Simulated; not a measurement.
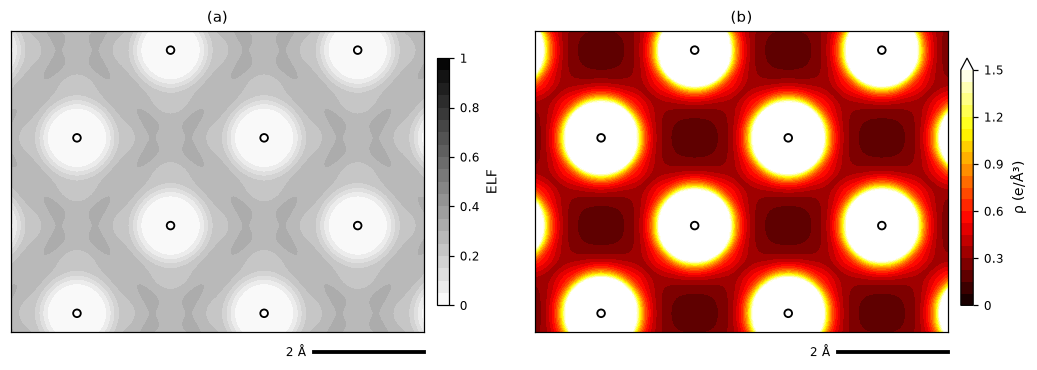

Figure 1: Zn. (a) ELF; (b) valence pseudo-density on the (011̄) plane of the conventional cell. Circles mark the nuclei in the plane (Zn).

Space group R-3m; a cell that goes back to a database of computed crystals (as listed there, or changed since), not necessarily the ambient phase; computed pressure about 41 GPa in this cell.

Level of theory: DFT PBE, scalar-relativistic, plane waves, PAW.

```
CELL_PARAMETERS angstrom
2.41455 0.00000 -2.41455
-2.41455 2.41455 0.00000
2.18420 2.18420 2.18420
ATOMIC_POSITIONS crystal
Zn 0.00000 0.00000 0.00000
Zn 0.66667 0.33333 0.33333
Zn 0.33333 0.66667 0.66667
```

Describe what can be read from this map.

Answer. Atoms in the plane: Zn.
Zn–Zn (2.34 Å): the density is about 0.35 e/Å³ at the midpoint; the ELF is about 0.30 at the midpoint: no localised pair shows between them.
Between the atoms the lowest density in this plane is 0.18 e/Å³.

Does the calculation make it a metal, or give it a gap?

Answer. It is metallic or semimetallic at this level of theory: no gap opens.

Time and hardware: the PBE single point behind this took 12 s of wall time on one thread of Arm Neoverse V2, with a peak memory of 0.44 GiB. The command was `dft run input.yaml --threads 1 --pin off --max-ram 2048MiB --backend cpu --events-out ev --progress --plain --runs-dir out`. The host was shared with other jobs. The program was a development build.
